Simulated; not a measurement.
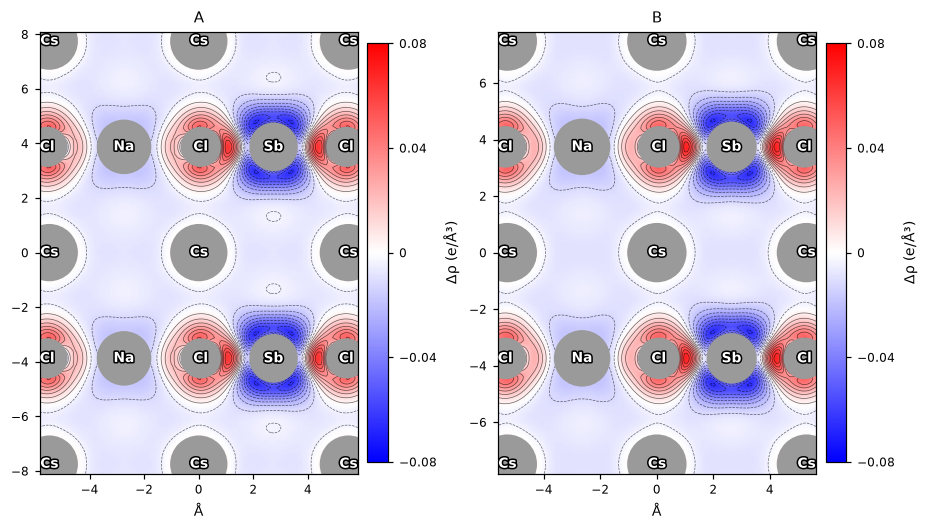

Cs$_{2}$NaSbCl$_{6}$: deformation density on the (101) plane of the conventional cell at two volumes, with the same fractional coordinates and one colour scale. Grey discs cover the cores. Panel B has 90 % of the volume of panel A.

Space group Fm-3m. The cell comes from a database of computed structures, not from a measurement.

These are results of DFT PBE, scalar-relativistic, plane waves, PAW, not measurements.

What changes between the database cell and the scaled one?

From A to B, Cl–Sb goes from 2.67 to 2.58 Å, and Δρ at its midpoint from +0.03 to +0.04 e/Å³.
- From A to B, Cl–Na goes from 2.81 to 2.71 Å, and Δρ at its midpoint from +0.006 to +0.009 e/Å³.
- The pressure is 0.1 GPa in A and 3.3 GPa in B.
- Bader charges in A: Cs +0.89, Na +0.88, Sb +1.64 and Cl −0.71 e; in B: Cs +0.87, Na +0.86, Sb +1.68 and Cl −0.71 e.
- The rearranged charge is 0.18 e an atom in A and 0.17 e in B.
- The scaled cell isn't relaxed: forces reach 0.6 eV/Å.

Run times: two timed runs behind this (inputs of 10 atoms) took 32 s of wall time each, on 2 threads of Arm Neoverse V1. Launch command: `dft run input.yaml --threads 2 --pin off --max-ram 4096MiB --backend cpu --events-out ev --progress --plain --runs-dir out`. The hosts were shared with other jobs. The program was a development build.
